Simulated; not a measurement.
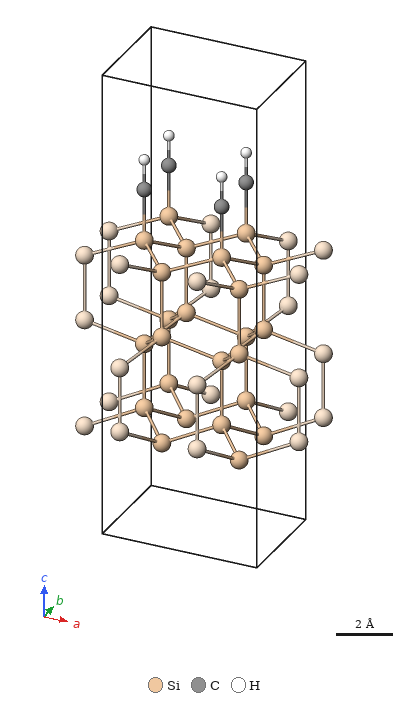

*The structure as given in the input (ball-and-stick view of the 2 × 2 repeat of the cell, with the vacuum cut short, seen slightly off an axis; neighbours outside the cell are drawn fainter). An atom can appear more than once, as a periodic image.*

Near neighbours in the periodic cell (some may lie outside the picture): Si has 3 Si at 2.35 Å; Si has 4 Si at 2.31 to 2.39 Å; Si has 1 C at 1.88 Å and 3 Si at 2.31 Å; C has 1 H at 1.10 Å and 1 Si at 1.88 Å; H has 1 C at 1.10 Å.

## Run report: CHSi$_{6}$, geometry relaxation (part 1 of 3)

System: CHSi$_{6}$ (slab, 8 atoms in the cell).
Method: DFT PBEsol, scalar-relativistic, plane waves, PAW, spin-polarised.

The structure derives from a Materials Project entry. The input holds or restrains some coordinates. It belongs to a series of runs on one base structure; here: CH put at a top Si site.

Output
```
Engine: dft, x86_64-unknown-linux-gnu
Pseudopotentials: kind: paw
Pseudopotential: Si, paw, valence charge 4, recommended cutoff 420 eV (normal), Si.paw
Pseudopotential: C, paw, valence charge 4, recommended cutoff 420 eV (normal), C.paw
Pseudopotential: H, paw, valence charge 1, recommended cutoff 420 eV (normal), H.paw
Functional definition: PBEsol
  exchange = pbesol_x
  correlation = pbesol_c
Crystal: 8 atoms, lattice volume = 344.885 Å³
Basis set: ecut = 420 eV, 6739 PW (Γ), exchange–correlation on 54×54×384 points (8 copies of the dense FFT grid, shifted against one another)
Bands: 23, of which v1, the nominal top of the filled ones, is band 15 counted from 1 (14 counted from 0)
Symmetry: 6 space group operations
k-points: 12 of 81 (time reversal used)
Non-local potential: Si, projectors of the file, l = 0: 2, l = 1: 2, l = 2: 2
Non-local potential: C, projectors of the file, l = 0: 2, l = 1: 2, l = 2: 1
Non-local potential: H, projectors of the file, l = 0: 2, l = 1: 1
PAW form: soft (Blöchl's): semilocal exchange-correlation on the pseudo side does not see the compensation charge
PAW frozen core: Si, regenerated for the run's functional, and the local potential with it (the file was generated under x = pbe(κ = 0.804, μ = 0.2195149727645171), c = pbe(β = 0.06672455060314922))
PAW frozen core: C, regenerated for the run's functional, and the local potential with it (the file was generated under x = pbe(κ = 0.804, μ = 0.2195149727645171), c = pbe(β = 0.06672455060314922))
PAW one-centre angular grid: Si, 110 points (default); XC on 64 Gauss nodes
PAW one-centre angular grid: C, 110 points (default); XC on 64 Gauss nodes
PAW one-centre angular grid: H, 110 points (default); XC on 64 Gauss nodes
Initial density: superposition of atomic densities (neutral atoms: chi_scale 0, normalization atom)
Starting moments: Σ|m| = 1 μB on 1 of 8 sites
Initial wavefunctions: pseudopotential atomic-orbital guess
Functional: x = pbesol(κ = 0.804, μ = 0.12345679012345678), c = pbesol(β = 0.046)
SCF iter   1: F=—  HF=-3987.572776 eV  |F-HF|=—  |Δ(HF+E_count)|=         —  Δρ=2.35e-2 (↑2.30e-2 ↓2.35e-2)  dr2=3.69e1  dr2_m=5.27e-2  M=0.904 μB ∫|m|=1.046 μB  β_m=1.00  ethr=3.10e-3  p=0.000 e·Å  D=2.67e-7 V/Å  ΔV_dip=-0.00 eV  dr2_dipole=1.58e1  V_vac-E_F(+/−)=6.79/6.79 eV  ⟨swp⟩=8.9  Hψ=3830  notcnv=0  defer=5
efield: sawtooth ramp at fractional position 0.9754 (placed from the atoms, in the widest stretch of the axis that holds none; the zero of the levels goes with the place), width 0.0400; the density the first Hamiltonian is built on has a dipole p = 0.000 e·Å; the dipole correction subtracts the counter field D = 2.67e-7 V/Å, which shifts the + side's vacuum level by -0.00 eV against the − side's; the planar-averaged density in the ramp window peaks in size at 6.6e-7 e/Å³
preconditioner: auto → LDOS  [metal: Δε(μ)=0.024 eV  Ē_g=8.296 eV  σ=0.050 eV  W_gap=0.27  n_scr=14 (ndim 8)  ℏωp=10.8 eV  f_vac=0.508  D(μ)=1.79/eV (n_scr^D=8)]
spin=Collinear: LDOS preconditioning applied to the charge; magnetization (m = ρ↑ − ρ↓) channel mixes plain (no charge-response kernel on spin).
SCF iter   2: F=—  HF=-3986.265516 eV  |F-HF|=—  |Δ(HF+E_count)|=    1.31e0  Δρ=1.22e-2 (↑1.17e-2 ↓1.22e-2)  dr2=8.55e0  dr2_m=4.12e-2  M=1.079 μB ∫|m|=1.221 μB  β_m=1.00  ethr=3.10e-3  p=-0.083 e·Å  D=-4.35e-2 V/Å  ΔV_dip=1.18 eV  dr2_dipole=4.03e0  V_vac-E_F(+/−)=6.44/5.25 eV  ⟨swp⟩=3.4  Hψ=1229  notcnv=0  defer=60  κ⁻¹=1.0e0(r=1)
SCF iter   3: F=—  HF=-3986.030266 eV  |F-HF|=—  |Δ(HF+E_count)|=   2.35e-1  Δρ=1.19e-2 (↑1.19e-2 ↓8.57e-3)  dr2=1.60e0  dr2_m=6.37e-2  M=1.359 μB ∫|m|=1.707 μB  β_m=1.00  ethr=3.10e-3  p=-0.020 e·Å  D=-1.04e-2 V/Å  ΔV_dip=0.28 eV  dr2_dipole=1.05e-2  V_vac-E_F(+/−)=5.90/5.61 eV  ⟨swp⟩=2.0  Hψ=599  notcnv=0  defer=60  κ⁻¹=2.3e-3(r=2)
SCF iter   4: F=—  HF=-3985.663114 eV  |F-HF|=—  |Δ(HF+E_count)|=   3.67e-1  Δρ=5.52e-3 (↑5.52e-3 ↓2.61e-3)  dr2=1.34e-1  dr2_m=3.17e-2  M=1.389 μB ∫|m|=2.069 μB  β_m=1.00  ethr=3.10e-3  p=0.067 e·Å  D=3.52e-2 V/Å  ΔV_dip=-0.96 eV  dr2_dipole=8.11e-3  V_vac-E_F(+/−)=4.31/5.27 eV  ⟨swp⟩=2.7  Hψ=1216  notcnv=0  defer=62  κ⁻¹=7.1e-5(r=3)
SCF iter   5: F=—  HF=-3985.709413 eV  |F-HF|=—  |Δ(HF+E_count)|=   4.63e-2  Δρ=3.48e-3 (↑3.48e-3 ↓1.82e-3)  dr2=5.04e-2  dr2_m=1.31e-2  M=1.289 μB ∫|m|=2.334 μB  β_m=1.00  ethr=4.62e-4  p=0.074 e·Å  D=3.90e-2 V/Å  ΔV_dip=-1.06 eV  dr2_dipole=4.21e-4  V_vac-E_F(+/−)=4.05/5.11 eV  ⟨swp⟩=2.5  Hψ=820  notcnv=0  defer=65  κ⁻¹=4.8e-5(r=4)
SCF iter   6: F=—  HF=-3985.740334 eV  |F-HF|=—  |Δ(HF+E_count)|=   3.09e-2  Δρ=1.76e-3 (↑1.76e-3 ↓1.38e-3)  dr2=8.81e-3  dr2_m=5.65e-3  M=1.097 μB ∫|m|=2.565 μB  β_m=1.20  ethr=1.74e-4  p=0.088 e·Å  D=4.61e-2 V/Å  ΔV_dip=-1.26 eV  dr2_dipole=8.18e-4  V_vac-E_F(+/−)=3.68/4.93 eV  ⟨swp⟩=3.0  Hψ=1003  notcnv=0  defer=65
Mixer restart at iter 6: flushing history
spin-set hold released at iteration 6 (site moments contracting): the magnetisation degrees of freedom join the quasi-Newton model from the next iteration; the mixer history was flushed
SCF iter   7: F=—  HF=-3985.769736 eV  |F-HF|=—  |Δ(HF+E_count)|=   2.94e-2  Δρ=1.31e-3 (↑1.31e-3 ↓7.92e-4)  dr2=3.63e-2  dr2_m=1.68e-3  M=1.000 μB ∫|m|=2.745 μB  β_m=0.56  ethr=3.04e-5  p=0.087 e·Å  D=4.55e-2 V/Å  ΔV_dip=-1.24 eV  dr2_dipole=1.62e-2  V_vac-E_F(+/−)=3.65/4.89 eV  ⟨swp⟩=2.4  Hψ=1039  notcnv=0  defer=65  recentre
density mixer auto → msr1: a metal under ldos (density of states about μ 0.65 of a free-electron gas's, 14 screened modes)
SCF iter   8: F=—  HF=-3985.759378 eV  |F-HF|=—  |Δ(HF+E_count)|=   1.04e-2  Δρ=1.46e-3 (↑1.46e-3 ↓1.08e-3)  dr2=1.26e-2  dr2_m=4.40e-3  M=1.023 μB ∫|m|=2.669 μB  β_m=0.78  ethr=3.04e-5  p=0.085 e·Å  D=4.44e-2 V/Å  ΔV_dip=-1.21 eV  dr2_dipole=5.54e-3  V_vac-E_F(+/−)=3.67/4.88 eV  ⟨swp⟩=2.3  Hψ=927  notcnv=0  defer=65
SCF iter   9: F=—  HF=-3985.772108 eV  |F-HF|=—  |Δ(HF+E_count)|=   1.27e-2  Δρ=9.40e-4 (↑9.40e-4 ↓5.64e-4)  dr2=1.10e-2  dr2_m=1.68e-3  M=1.001 μB ∫|m|=2.725 μB  β_m=0.89  ethr=3.04e-5  p=0.081 e·Å  D=4.25e-2 V/Å  ΔV_dip=-1.16 eV  dr2_dipole=5.49e-3  V_vac-E_F(+/−)=3.69/4.84 eV  ⟨swp⟩=2.6  Hψ=835  notcnv=0  defer=61
SCF iter  10: F=—  HF=-3985.775665 eV  |F-HF|=—  |Δ(HF+E_count)|=   3.56e-3  Δρ=5.19e-4 (↑5.19e-4 ↓4.08e-4)  dr2=3.98e-3  dr2_m=5.90e-4  M=1.000 μB ∫|m|=2.742 μB  β_m=0.87  ethr=3.04e-5  p=0.077 e·Å  D=4.04e-2 V/Å  ΔV_dip=-1.10 eV  dr2_dipole=1.21e-3  V_vac-E_F(+/−)=3.69/4.80 eV  ⟨swp⟩=1.8  Hψ=593  notcnv=0  defer=61
SCF iter  11: F=—  HF=-3985.776924 eV  |F-HF|=—  |Δ(HF+E_count)|=   1.26e-3  Δρ=2.70e-4 (↑2.70e-4 ↓1.79e-4)  dr2=1.76e-3  dr2_m=1.43e-4  M=1.000 μB ∫|m|=2.759 μB  β_m=0.91  ethr=1.37e-5  p=0.075 e·Å  D=3.93e-2 V/Å  ΔV_dip=-1.07 eV  dr2_dipole=7.92e-4  V_vac-E_F(+/−)=3.69/4.76 eV  ⟨swp⟩=2.6  Hψ=778  notcnv=0  defer=64
SCF iter  12: F=—  HF=-3985.777261 eV  |F-HF|=—  |Δ(HF+E_count)|=   3.37e-4  Δρ=9.21e-5 (↑9.21e-5 ↓7.16e-5)  dr2=1.90e-4  dr2_m=1.47e-5  M=1.000 μB ∫|m|=2.765 μB  β_m=0.79  ethr=6.05e-6  p=0.073 e·Å  D=3.84e-2 V/Å  ΔV_dip=-1.05 eV  dr2_dipole=1.44e-5  V_vac-E_F(+/−)=3.70/4.74 eV  ⟨swp⟩=2.2  Hψ=748  notcnv=0  defer=66
SCF iter  13: F=-3985.777284 eV  HF=-3985.777285 eV  |F-HF|=1.08e-6  |Δ(HF+E_count)|=   2.37e-5  Δρ=1.71e-5 (↑1.59e-5 ↓1.71e-5)  dr2=5.86e-6  dr2_m=3.88e-7  M=1.000 μB ∫|m|=2.769 μB  ethr=7.76e-8  p=0.073 e·Å  D=3.82e-2 V/Å  ΔV_dip=-1.04 eV  dr2_dipole=8.46e-8  V_vac-E_F(+/−)=3.69/4.73 eV  ⟨swp⟩=21.9  Hψ=6809  notcnv=0
SCF 1 converged in 13 iterations: F = -3985.777284 eV  dr2 = 5.86e-6
  greatest PAW one-centre occupation: 0.689 electrons in one spin orbital (limit 2), on the C atom at site 6 (counted from 0), in its partial waves of l = 0
relax step   1: F+E_penalty+E_count = -3985.77728391 eV  Δ(F+E_penalty+E_count) = +0.000e0 eV  max|allowed force component| = 2.598e0 eV/Å  Δτ_max = 0.0000 Å  (13 SCF iters, dr2 threshold 2.25e-5 eV, accepted)
Initial density: handed on by an earlier stage of this run
Starting moments: Σ|m| = 1 μB on 1 of 8 sites; this step starts from the density that it was given
Initial wavefunctions: those handed on with the density
iter 1 solved again at ethr=2.39e-4 eV; its pass at ethr=3.10e-3 eV (dr2=6.93e-2 eV) is discarded
SCF iter   1: F=—  HF=-3985.907096 eV  |F-HF|=—  |Δ(HF+E_count)|=         —  Δρ=4.37e-3 (↑2.65e-3 ↓4.37e-3)  dr2=8.42e-2  dr2_m=1.85e-2  M=0.920 μB ∫|m|=2.709 μB  β_m=1.20  ethr=2.39e-4  p=0.073 e·Å  D=3.82e-2 V/Å  ΔV_dip=-1.04 eV  dr2_dipole=1.42e-2  V_vac-E_F(+/−)=3.71/4.75 eV  ⟨swp⟩=2.1  Hψ=2700  notcnv=0  defer=64
efield: sawtooth ramp at fractional position 0.9754 (handed on by an earlier solve), width 0.0400; the density the first Hamiltonian is built on has a dipole p = 0.073 e·Å; the dipole correction subtracts the counter field D = 3.82e-2 V/Å, which shifts the + side's vacuum level by -1.04 eV against the − side's; the planar-averaged density in the ramp window peaks in size at 1.2e-6 e/Å³
eigensolver tolerance schedule calibrated: the retry pair's looser diagonalisation under-reported the residual by θ = 0.18 (0.16/decade); ethr = c·dr2/N_el runs at the constant in force after the calibration composes with the one it found (an armed cap, an earlier calibration), c = 3.9e-2
preconditioner: auto → LDOS  [metal: Δε(μ)=0.065 eV  Ē_g=8.069 eV  σ=0.050 eV  W_gap=0.49  n_scr=14 (ndim 8)  ℏωp=10.8 eV  f_vac=0.525  D(μ)=1.73/eV (n_scr^D=8)]
spin=Collinear: LDOS preconditioning applied to the charge; magnetization (m = ρ↑ − ρ↓) channel mixes plain (no charge-response kernel on spin).
SCF iter   2: F=—  HF=-3985.930667 eV  |F-HF|=—  |Δ(HF+E_count)|=   2.36e-2  Δρ=1.96e-3 (↑1.71e-3 ↓1.96e-3)  dr2=7.48e-2  dr2_m=2.69e-4  M=0.894 μB ∫|m|=2.695 μB  β_m=1.20  ethr=1.14e-4  p=0.073 e·Å  D=3.84e-2 V/Å  ΔV_dip=-1.04 eV  dr2_dipole=2.48e-2  V_vac-E_F(+/−)=3.72/4.76 eV  ⟨swp⟩=2.1  Hψ=975  notcnv=0  defer=64  κ⁻¹=1.0e0(r=1)
preconditioner: auto → none  [insulator: Δε(μ)=0.081 eV  Ē_g=8.061 eV  σ=0.050 eV  W_gap=0.59  n_scr=14 (ndim 8)  ℏωp=10.8 eV  f_vac=0.525  D(μ)=1.68/eV (n_scr^D=8)  ε∞_Penn≈2.8]
density mixer auto → broyden: gapped, with few screened modes (density of states about μ 0.64 of a free-electron gas's, 14 screened modes)
SCF iter   3: F=—  HF=-3986.161631 eV  |F-HF|=—  |Δ(HF+E_count)|=   2.31e-1  Δρ=9.71e-3 (↑9.71e-3 ↓1.97e-3)  dr2=9.80e0  dr2_m=5.47e-2  M=1.000 μB ∫|m|=2.004 μB  β_m=1.20  ethr=1.01e-4  p=-0.014 e·Å  D=-7.44e-3 V/Å  ΔV_dip=0.20 eV  dr2_dipole=5.33e0  V_vac-E_F(+/−)=4.49/4.29 eV  ⟨swp⟩=4.2  Hψ=1203  notcnv=0  defer=59  κ⁻¹=1.6e-3(r=2)
SCF iter   4: F=—  HF=-3985.926429 eV  |F-HF|=—  |Δ(HF+E_count)|=   2.35e-1  Δρ=9.27e-4 (↑8.88e-4 ↓9.27e-4)  dr2=1.91e-2  dr2_m=3.12e-4  M=0.931 μB ∫|m|=2.678 μB  β_m=1.20  ethr=1.01e-4  p=0.069 e·Å  D=3.60e-2 V/Å  ΔV_dip=-0.98 eV  dr2_dipole=1.21e-3  V_vac-E_F(+/−)=3.81/4.79 eV  ⟨swp⟩=3.4  Hψ=1064  notcnv=0  defer=66  κ⁻¹=6.2e-4(r=3)
SCF iter   5: F=—  HF=-3985.925207 eV  |F-HF|=—  |Δ(HF+E_count)|=   1.22e-3  Δρ=7.18e-4 (↑7.18e-4 ↓6.80e-4)  dr2=4.74e-3  dr2_m=1.82e-4  M=0.942 μB ∫|m|=2.682 μB  β_m=1.20  ethr=2.59e-5  p=0.067 e·Å  D=3.54e-2 V/Å  ΔV_dip=-0.96 eV  dr2_dipole=2.73e-4  V_vac-E_F(+/−)=3.75/4.71 eV  ⟨swp⟩=2.1  Hψ=664  notcnv=0  defer=65  κ⁻¹=9.9e-5(r=4)
SCF iter   6: F=—  HF=-3985.925020 eV  |F-HF|=—  |Δ(HF+E_count)|=   1.87e-4  Δρ=2.51e-4 (↑2.51e-4 ↓2.25e-4)  dr2=1.93e-3  dr2_m=7.97e-6  M=0.949 μB ∫|m|=2.690 μB  β_m=1.20  ethr=6.42e-6  p=0.072 e·Å  D=3.75e-2 V/Å  ΔV_dip=-1.02 eV  dr2_dipole=6.91e-4  V_vac-E_F(+/−)=3.71/4.73 eV  ⟨swp⟩=2.0  Hψ=851  notcnv=0  defer=65  κ⁻¹=4.1e-5(r=5)
SCF iter   7: F=—  HF=-3985.924919 eV  |F-HF|=—  |Δ(HF+E_count)|=   1.00e-4  Δρ=1.23e-4 (↑1.23e-4 ↓9.93e-5)  dr2=1.71e-4  dr2_m=2.35e-5  M=0.945 μB ∫|m|=2.693 μB  β_m=1.20  ethr=2.61e-6  p=0.074 e·Å  D=3.86e-2 V/Å  ΔV_dip=-1.05 eV  dr2_dipole=9.50e-5  V_vac-E_F(+/−)=3.67/4.72 eV  ⟨swp⟩=2.2  Hψ=696  notcnv=0  defer=65  κ⁻¹=7.3e-6(r=6)
iter 8 did not close the SCF: its close was put off for a magnetic moment that had not settled (scf_convergence_deferred on its scf_iter line)
SCF iter   8: F=-3985.924977 eV  HF=-3985.924965 eV  |F-HF|=1.22e-5  |Δ(HF+E_count)|=   4.53e-5  Δρ=6.03e-5 (↑6.03e-5 ↓6.02e-5)  dr2=1.89e-5  dr2_m=5.11e-6  M=0.942 μB ∫|m|=2.690 μB  β_m=1.20  ethr=1.35e-7  p=0.074 e·Å  D=3.91e-2 V/Å  ΔV_dip=-1.06 eV  dr2_dipole=3.48e-8  V_vac-E_F(+/−)=3.67/4.73 eV  ⟨swp⟩=18.3  Hψ=5779  notcnv=0  κ⁻¹=6.0e-7(r=7)
SCF iter   9: F=-3985.924978 eV  HF=-3985.924979 eV  |F-HF|=3.05e-7  |Δ(HF+E_count)|=   1.40e-5  Δρ=2.72e-5 (↑2.61e-5 ↓2.72e-5)  dr2=8.41e-6  dr2_m=1.27e-7  M=0.940 μB ∫|m|=2.688 μB  ethr=2.56e-8  p=0.074 e·Å  D=3.91e-2 V/Å  ΔV_dip=-1.06 eV  dr2_dipole=1.35e-6  V_vac-E_F(+/−)=3.67/4.73 eV  ⟨swp⟩=12.7  Hψ=4770  notcnv=0
SCF 2 converged in 9 iterations: F = -3985.924978 eV  dr2 = 8.41e-6
  greatest PAW one-centre occupation: 0.691 electrons in one spin orbital (limit 2), on the C atom at site 6 (counted from 0), in its partial waves of l = 0
relax step   2: F+E_penalty+E_count = -3985.92497840 eV  Δ(F+E_penalty+E_count) = -1.477e-1 eV  max|allowed force component| = 1.414e0 eV/Å  Δτ_max = 0.1338 Å  (9 SCF iters, dr2 threshold 1.00e-4 eV, accepted)
```

Cost: the PBEsol relaxation behind this (8 atoms in its input) took 1.7 min of wall time on one thread of Intel Xeon Platinum 8488C (Sapphire Rapids), with a peak memory of 0.65 GiB. The command was `dft run input.yaml --threads 1 --pin off --max-ram 2560MiB --backend cpu --events-out ev --progress --plain --runs-dir out`. The host was shared, so the time is rough. The program was a development build.
